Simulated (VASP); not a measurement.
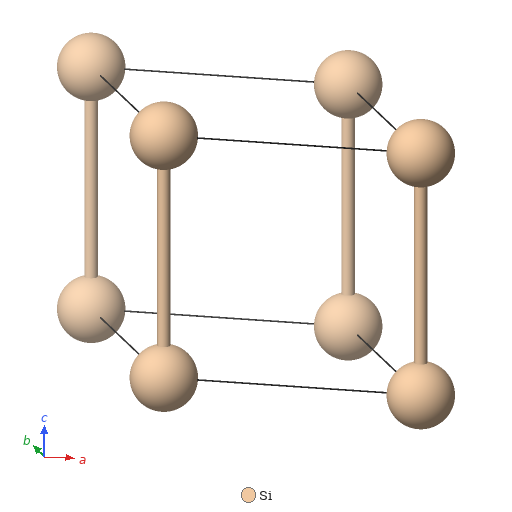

System: Si, space group P6/mmm (No. 191). The picture shows the cell.

Structure:
```xyz
1
Lattice="2.6146 0.0000 0.0000 -1.3073 2.2643 0.0000 0.0000 0.0000 2.4797" Properties=species:S:1:pos:R:3 pbc="T T T"
Si    1.3073    2.2643    0.0000
```

Method: plane-wave DFT, no spin polarisation; elastic constants in Voigt order on the axes of the given cell (VASP 6.6.1). Level: PBEsol.

- k mesh: 9×9×8
- occupations: Fermi–Dirac
- smearing width: 0.05 eV
- potentials: VASP PAW PBE potentials, recommended
- wave cutoff: 600 eV
- read at: relaxed cell

The cell shown is the relaxed one, at which the result was read.

What does the calculation give for the Young's modulus as a function of direction in the xy, xz and yz planes?

Over all directions E runs from 188 to 331 GPa, a ratio of 1.76. E is 188 GPa along x, 188 GPa along y and 331 GPa along z, and 205 GPa along the body diagonal x + y + z. The Hill averages are K = 120 GPa and G = 92 GPa; K/G = 1.31.

Stiffness matrix C (GPa), Voigt order:
```
       xx     yy     zz    yz    xz    xy
xx  237.3  108.1   15.3   0.0   0.0   0.0
yy  108.1  237.3   15.3   0.0   0.0   0.0
zz   15.3   15.3  332.0   0.0   0.0   0.0
yz    0.0    0.0    0.0  99.3   0.0   0.0
xz    0.0    0.0    0.0   0.0  99.3   0.0
xy    0.0    0.0    0.0   0.0   0.0  64.6
```

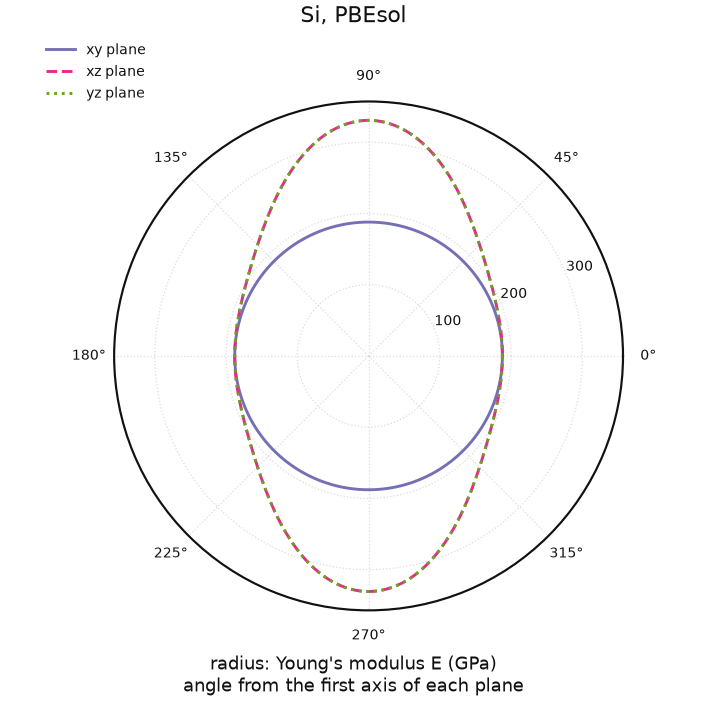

Run time: the PBEsol elastic-constant run behind this took 57 s of wall time on one MPI rank of Intel Xeon Platinum 8488C (Sapphire Rapids). The command was `mpirun -np 1 vasp_std > vasp.out`. The host was shared with other jobs, which can slow a run.
